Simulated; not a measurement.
Consider CuCl2.

The calculation's input:

```
crystal:
  lattice:
    - [-2.2397252621, 2.2397252621, 6.8138619953]
    - [2.2397252621, -2.2397252621, 6.8138619953]
    - [2.2397252621, 2.2397252621, -6.8138619953]
  atoms:
    - { symbol: Cu, position: [0.0, 0.0, 0.0] }
    - { symbol: Cl, position: [0.0, 0.5, 0.5] }
    - { symbol: Cl, position: [0.5, 0.0, 0.5] }
hamiltonian:
  xc: r2scan
  pseudopotentials: { kind: paw }
kpoints:
  mp_grid: { grid: [8, 8, 8] }
scf:
  occupations: { method: fermi_dirac, width: 0.05 }
output:
  forces: true
  stress: true
  eigenvalues: true
  write_density: true
  write_potential: true
  elf: true
  volumetric_format: npy
```

Run with:

```sh
dft run input.yaml --threads 2 --pin off --max-ram 5632MiB --backend cpu --events-out ev --progress --plain --runs-dir out
```

Below, planes, directions and counts refer to the conventional cell (a = 4.48 Å, b = 4.48 Å, c = 13.63 Å, α = 90.00°, β = 90.00°, γ = 90.00°).

Space group I4/mmm; a cell that goes back to a database of computed crystals (as listed there, or changed since), not necessarily the ambient phase.

Level of theory: Kohn-Sham DFT of a periodic cell, r2SCAN, built-in PAW.

Question: What will maps of the valence pseudo-density and electron localisation function show?

Answer: Cu–Cl (2.24 Å): the density is about 0.55 e/Å³ at the midpoint; the ELF peaks at about 0.80 in the valence shell of Cl, 0.8 Å from its nucleus, and is about 0.40 at the midpoint.

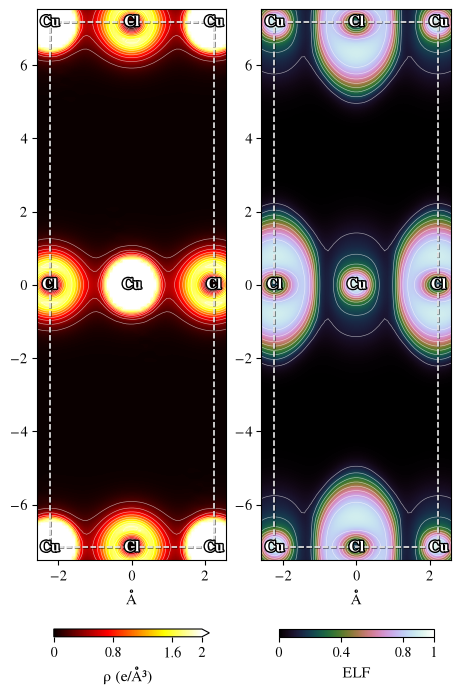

Computed valence pseudo-density and electron localisation function on the (011̄) plane of the conventional cell, in this order. 

Core electrons are frozen (PAW), and the valence fields are smoothed inside the atomic spheres.
